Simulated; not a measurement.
Zr₁₂OsO₂₈ (slab)

```
CELL_PARAMETERS angstrom
7.19490 0.00000 0.00000
-3.59745 6.23097 0.00000
0.00000 0.00000 27.63657
ATOMIC_POSITIONS crystal
O 0.50000 0.50000 0.28947
O 0.50000 0.00000 0.28947
O 0.00000 0.50000 0.28947
O 0.00000 0.00000 0.28947
Zr 0.33333 0.16667 0.31604
Zr 0.33333 0.66667 0.31604
Zr 0.83333 0.16667 0.31604
Zr 0.83333 0.66667 0.31604
O 0.66667 0.33333 0.34261
O 0.66667 0.83333 0.34261
O 0.16667 0.33333 0.34261
O 0.16667 0.83333 0.34261
O 0.83333 0.66667 0.39575
O 0.83333 0.16667 0.39575
O 0.33333 0.66667 0.39575
O 0.33333 0.16667 0.39575
Zr 0.66680 0.33359 0.42231
Zr 0.66680 0.83320 0.42231
Zr 0.16667 0.33333 0.42127
Zr 0.16641 0.83320 0.42231
O 0.99594 0.50403 0.44989
O 0.99597 0.99191 0.44989
O 0.50809 0.50406 0.44989
O 0.50000 0.00000 0.44724
O 0.18206 0.84101 0.50215
O 0.16667 0.33333 0.49671
O 0.65899 0.84105 0.50215
O 0.65895 0.31794 0.50215
Zr 0.00307 0.49694 0.52784
Zr 0.00306 0.00613 0.52784
Zr 0.49387 0.49693 0.52784
Zr 0.50000 0.00000 0.52674
O 0.32055 0.64101 0.55751
O 0.32046 0.17945 0.55751
O 0.83333 0.66667 0.55391
O 0.85899 0.17954 0.55751
Os 0.50000 0.00000 0.67672
O 0.44922 0.75457 0.69717
O 0.30534 0.05078 0.69717
O 0.50000 0.00000 0.61450
O 0.74543 0.19466 0.69717
```

Relaxed with some atoms or directions held in place (force components of up to 1.0 eV/Å remain); computed without spin polarisation.

Level of theory: DFT PBE+D3(BJ), scalar-relativistic, plane waves, PAW.

The density is the valence pseudo-density of a PAW calculation; it isn't the true density close to the nuclei.

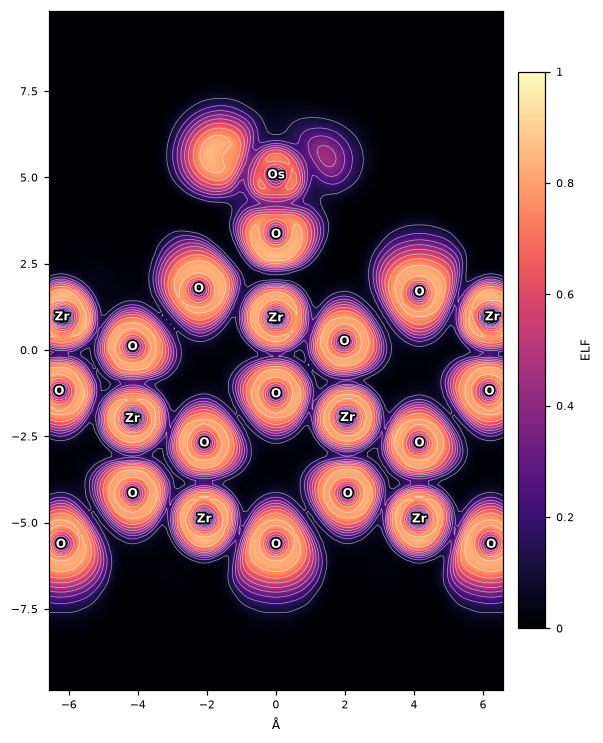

Figure 1. Electron localisation function on the (110) plane of the calculation cell, a cut from vacuum to vacuum.

Interpret the plot.

Answer. Atoms in the plane: O, Zr and Os. Atoms just off the plane (O, 0.5 Å away) can leave unmarked features too. Os–O (1.72 Å): the ELF peaks at about 0.70 in the valence shell of O, 0.5 Å from its nucleus, and drops to about 0.35 between the two atoms. Zr–O (2.08 Å): the ELF peaks at about 0.85 in the valence shell of O, 0.6 Å from its nucleus, and drops to about 0.25 between the two atoms; no localised pair shows between them. Zr–O (2.16 Å): the ELF peaks at about 0.85 in the valence shell of O, 0.6 Å from its nucleus, and drops to about 0.20 between the two atoms; no localised pair shows between them. Zr–O (2.20 Å): the ELF peaks at about 0.85 in the valence shell of O, 0.6 Å from its nucleus, and drops to about 0.20 between the two atoms: no localised pair shows between them. Zr–O (2.21 Å): the ELF peaks at about 0.85 in the valence shell of O, 0.6 Å from its nucleus, and drops to about 0.20 between the two atoms: no shared electron pair shows on this line. The features right at Zr and Os lie inside the PAW spheres, where the map follows smoothed inner orbitals and isn't to be read closely.

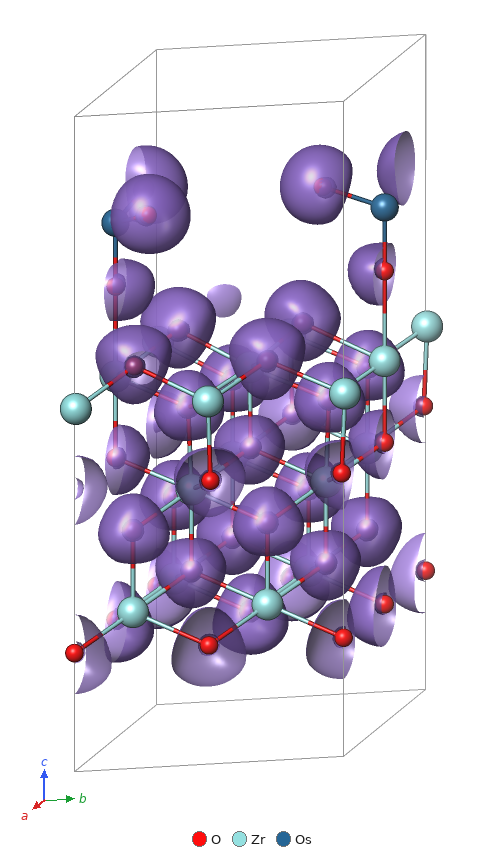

Figure 2. Isosurface of the electron localisation function at 0.6 (purple), seen slightly off an axis. Core shells and regions of very low density are left out. Sticks mark near contacts.

Identify the bonds, lone pairs and shells in this picture.

Answer. The surface consists of 28 regions wrapped around O (the valence shell of each), counted in one cell of 41 atoms. Counts are for one cell; the picture repeats the cell along the surface.


Os–O (1.71 Å): the ELF peaks at about 0.70 in the valence shell of O, 0.5 Å from its nucleus, and drops to about 0.40 between the two atoms.

Metal or insulator at this level of theory?

Answer. It is gapped, with a Kohn–Sham gap of 1.4 eV at the computed k-points (the band edges may lie off the mesh, which would make the gap smaller).

The PBE+D3(BJ) relaxation behind this (41 atoms in its input) took 5.2 min (wall time) on 4 threads of Intel Xeon Platinum 8488C (Sapphire Rapids), with a peak memory of 3.3 GiB. The command was `dft run input.yaml --threads 4 --pin off --max-ram 10240MiB --backend cpu --events-out ev --progress --plain --runs-dir out`. The host was shared, so the time is rough. The program was a development build.
